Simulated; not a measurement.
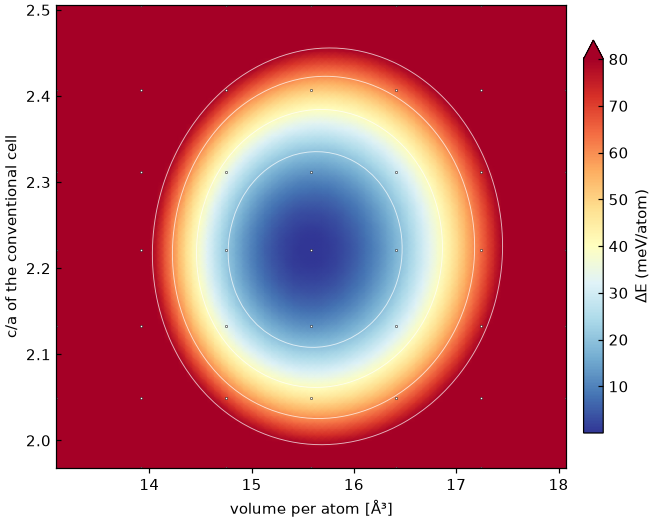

TaAl3 (I4/mmm, No. 139; 4 atoms in the cell). 
- The energy is mapped over volume and the cell's shape.
- First axis: volume per atom. Second axis: c/a of the conventional cell.
- Nothing is relaxed (symmetry fixes all fractional coordinates).
- The grid has 7 × 7 points.
- Points are written as (first, second).
- All energies are given in meV/atom relative to the lowest grid point.
- These are results of DFT PBEsol, scalar-relativistic, plane waves, PAW, not measurements. Settings: cutoff 420 eV, k-mesh 16×16×16, gaussian smearing 0.15 eV, no spin polarisation.

Drawn: a smooth colour map with a few white contour lines, dots at the grid points, one colour for all values above the top of the scale. Between grid points the surface is interpolated.

Estimate the position of the minimum and the force constants in these coordinates.

The interpolated minimum is at volume per atom ≈ 15.58 Å³, c/a of the conventional cell ≈ 2.221. The curvatures there are about 0.22 eV/(Å³)² and 12 eV, with a cross term of about 0 eV/Å³ (per cell of 4 atoms). Round the minimum the two coordinates are nearly uncoupled.

Timing: the run behind this (4 atoms in its input) took 7.5 min (wall time) on 2 threads of Arm Neoverse V2. Launch command: `dft run input.yaml --threads 2 --pin off --max-ram 4096MiB --backend cpu --events-out ev --progress --plain --runs-dir out`. The host was shared, so the time is rough. The program was a development build.
